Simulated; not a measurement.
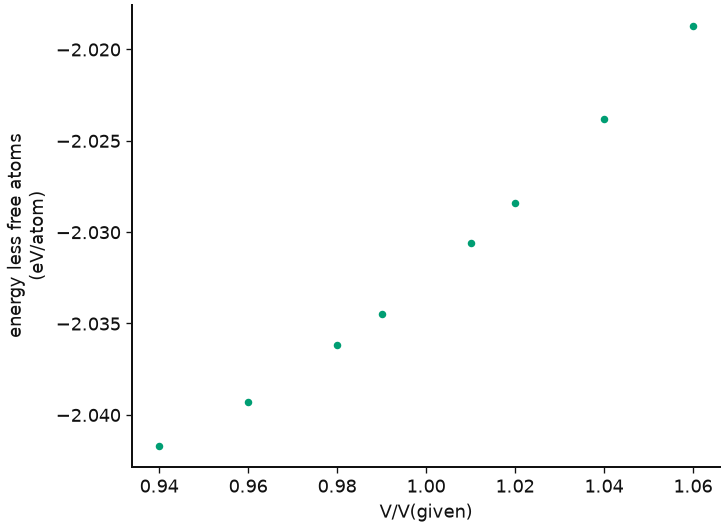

The plot gives the computed energy less free atoms against V/V(given).

How it was computed, with an electronic-structure code: periodic Kohn-Sham DFT of a crystal at fixed atoms, scaled to the stated factor times the given cell; pressure positive in compression, energy less spherical unpolarised free atoms. Level: LDA.

Question: For which of these solids was it computed?
A. MgF₂, P4_2/mnm (No. 136), 10.7 Å³/atom
B. KCl, Fm-3m (No. 225), 31.4 Å³/atom
C. Li, Fm-3m (No. 225), 21.4 Å³/atom

Answer: C, Li: energy less free atoms from −2.0417 eV/atom to −2.0187 eV/atom. The others give: KCl, energy less free atoms from −3.6999 eV/atom to −3.6522 eV/atom; MgF₂, energy less free atoms from −5.7706 eV/atom to −5.7551 eV/atom, V0 10.44 Å³/atom, B0 115 GPa.

For KCl, limits of the calculation: the volumes run don't bracket the minimum of the energy, so any equilibrium value is extrapolated.

For Li, limits of the calculation: the volumes run don't bracket the minimum of the energy, so any equilibrium value is extrapolated.

For MgF₂, limits of the calculation: the atomic fractions, and in a volume scan the shape, are frozen while scaling, which makes layered, chain and framework solids too stiff.

Time and hardware: 22 timed runs behind this needed 1.5 to 29 s of wall time each (median 3.5 s), on 1 to 2 threads of Arm Neoverse V1 or Arm Neoverse V2. Launch command of the longest: `dft run input.yaml --threads 2 --pin off --max-ram 8192MiB --backend cpu --events-out ev --progress --plain --runs-dir out`. The hosts were shared, and the program was a development build.
